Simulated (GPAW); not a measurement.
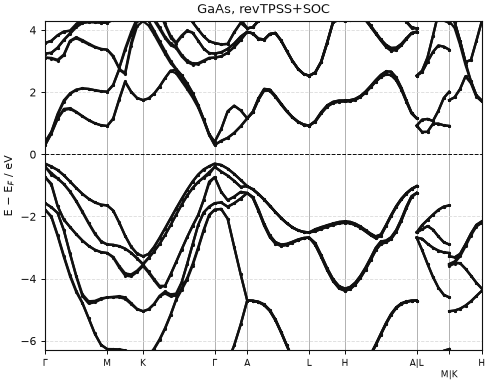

Band structure of wurtzite GaAs, space group P6_3mc (No. 186), 4 atoms in the cell (a = 3.994 Å, c = 6.586 Å (hexagonal axes)). Computed with GPAW: revTPSS, GPAW PAW data sets (gpaw-data 1.2.1), spin-orbit coupling, no magnetisation, 6×6×3 k mesh, 600 eV cutoff, Fermi-Dirac smearing of 0.05 eV. Energies are counted from the Fermi level.

The material is gapped. The gap along this path is 0.60 eV and direct: both edges lie at Γ. The top valence band spans 3.0 eV and the lowest conduction band 2.4 eV. The direct gaps are 5.03 eV at K, 2.56 eV at M and 3.86 eV at H.

Spin-orbit coupling was added after a scalar SCF, so levels and gaps hold it while energy, forces, pressure and moments don't. This program's spin-orbit splittings come out too wide for heavy elements. The PAW data sets were made with another functional. LDA, GGA and most meta-GGA functionals understate gaps. The usual form of GaAs is zincblende. The potentials hold the d shell of Ga in the core, which widens gaps.

Cost: the revTPSS band structure behind this (4 atoms in its input) took 85 s on one thread of AMD EPYC 9B45 (Zen 5). The host was shared, so the time is rough.
